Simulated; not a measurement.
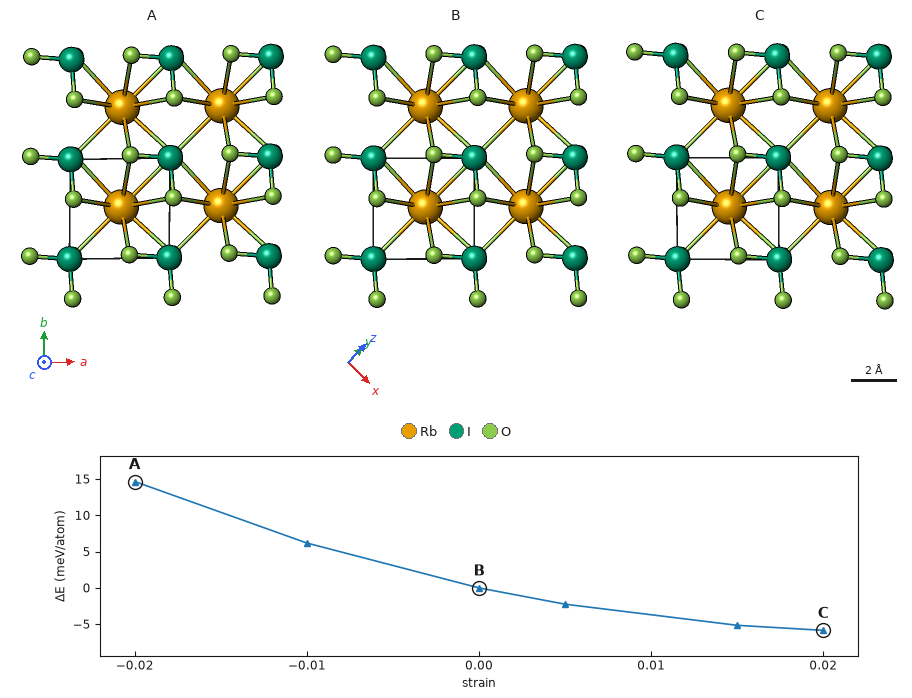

Solid RbIO₃ (R3m): the cell is strained along x alone, with the atoms kept at their fractional coordinates. x, y and z are the Cartesian axes of the input. The lettered frames are marked on the plot. The picture is a ball-and-stick view of the cell of the calculation, repeated 2 × 2 × 1 with one cell outlined, seen along the c axis.

Method: DFT PBE, scalar-relativistic, plane waves, PAW. (plane-wave cutoff 420 eV; k-point mesh 6 × 6 × 6; occupations gaussian; smearing width 0.05 eV; no spin polarisation). Energies (free energies at the smearing named) are counted from the cell as listed in its source, which wasn't relaxed.

> Read off the main features of the energy profile.

Of the computed points the lowest is at the strain 0.02, −5.8 meV/atom. At the ends of the scan the energy is 14.7 meV/atom (−0.02) and −5.8 meV/atom (0.02). The unrelaxed reference is under a pressure of 4.0 GPa, which tilts the curve. The distortion takes the space group from R3m to Cm. At the strain −0.02 the cell of the drawing goes a 4.519 → 4.475 Å, b 4.519 → 4.475 Å, γ 89.7° → 88.6°.

The computed points:

```
strain  ΔE (meV/atom)
−0.020           14.7
−0.010            6.2
 0.000            0.0
 0.005           −2.2
 0.015           −5.2
 0.020           −5.8
```

Timing: 6 of the runs behind this (PBE single point; inputs of 5 atoms) took 14 to 30 s of wall time each (median 30 s), on one thread (processor not recorded). The program was a development build.
